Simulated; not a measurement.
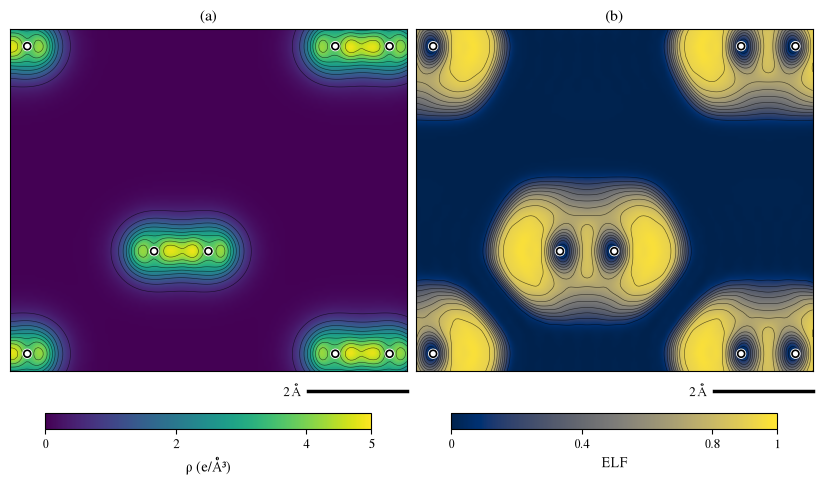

Figure 1: N. (a) valence charge density (pseudo); (b) ELF on the (110) plane of the conventional cell. Circles mark the nuclei in the plane (N).

Space group P6₃/mmc; a structure from a database of computed crystals, not necessarily the ambient phase; changed on purpose from its base cell (volume × 0.88, shape and atoms relaxed).

Computed with DFT PBE+D3(BJ), scalar-relativistic, plane waves, PAW.

In a PAW calculation such maps are meaningful between the atoms, not at the nuclei.

```yaml
crystal:
  lattice:
    - [3.60257, 0.00000, 0.00000]
    - [-1.80129, 3.11992, 0.00000]
    - [0.00000, 0.00000, 7.35162]
  atoms:
    - { symbol: N, position: [0.33333, 0.66667, 0.32494] }
    - { symbol: N, position: [0.33333, 0.66667, 0.17506] }
    - { symbol: N, position: [0.66667, 0.33333, 0.82494] }
    - { symbol: N, position: [0.66667, 0.33333, 0.67506] }
```

Read the bonding off the picture.

Answer. The plane passes through N nuclei. N–N (1.10 Å): the density is about 4.6 e/Å³ at the midpoint; the ELF peaks at about 0.85 between the atoms (inside overlapping PAW spheres, so only a guide) (a short, multiple covalent bond). The density dies away to nearly zero in the voids. The ELF also peaks beside N, away from the bonds: lone-pair regions.

Does the calculation make it a metal, or give it a gap?

Answer. It is gapped, with a Kohn–Sham gap of 6.9 eV at the computed k-points (the band edges may lie off the mesh, which would make the gap smaller).

The PBE+D3(BJ) fixed-volume relaxation behind this (4 atoms in its input) took 10 s (wall time) on one thread of Arm Neoverse V1. Launch command: `dft run input.yaml --threads 1 --pin off --max-ram 2560MiB --backend cpu --events-out ev --progress --plain --runs-dir out`. The host was shared, and the program was a development build.
